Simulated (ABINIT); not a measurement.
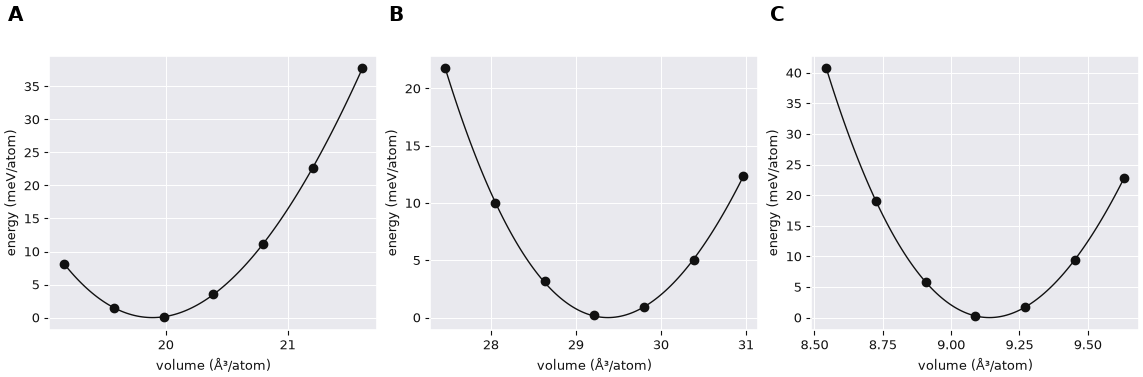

Each panel shows the energy against volume for one of these solids: InTe, Fm-3m (No. 225); NbB₂, P6/mmm (No. 191); ScAs, Fm-3m (No. 225).

Calculation (ABINIT 10.8.3): plane-wave DFT, no spin polarisation; energies at scaled volumes of the given cell, shape and fractions fixed, counted from the fit's minimum, third-order Birch-Murnaghan fit. Level: WC.

Q: Which panel belongs to which solid?

A: A is ScAs (energy from 0.11 meV/atom to 37.75 meV/atom, V0 19.89 Å³/atom, B0 92.8 GPa); B is InTe (energy from 0.18 meV/atom to 21.77 meV/atom, V0 29.38 Å³/atom, B0 50 GPa); C is NbB₂ (energy from 0.29 meV/atom to 40.75 meV/atom, V0 9.14 Å³/atom, B0 300 GPa).

For InTe, limits of the calculation: pressures at fixed basis lie under the slope of the energies; the cutoff is too low for a sound stress, which is left out.

For NbB₂, limits of the calculation: pressures at fixed basis lie under the slope of the energies; the cutoff is too low for a sound stress, which is left out; the atomic fractions, and in a volume scan the shape, are frozen while scaling, which makes layered, chain and framework solids too stiff.

For ScAs, limits of the calculation: pressures at fixed basis lie under the slope of the energies.

Timing: 3 timed runs behind this (WC equation of state; inputs of 2 to 3 atoms) needed 83 s to 2.4 min of wall time each, on one thread of Arm Neoverse N1 or Arm Neoverse V2. Launch command: `abinit run.abi > log 2>&1`. The hosts were shared with other jobs.
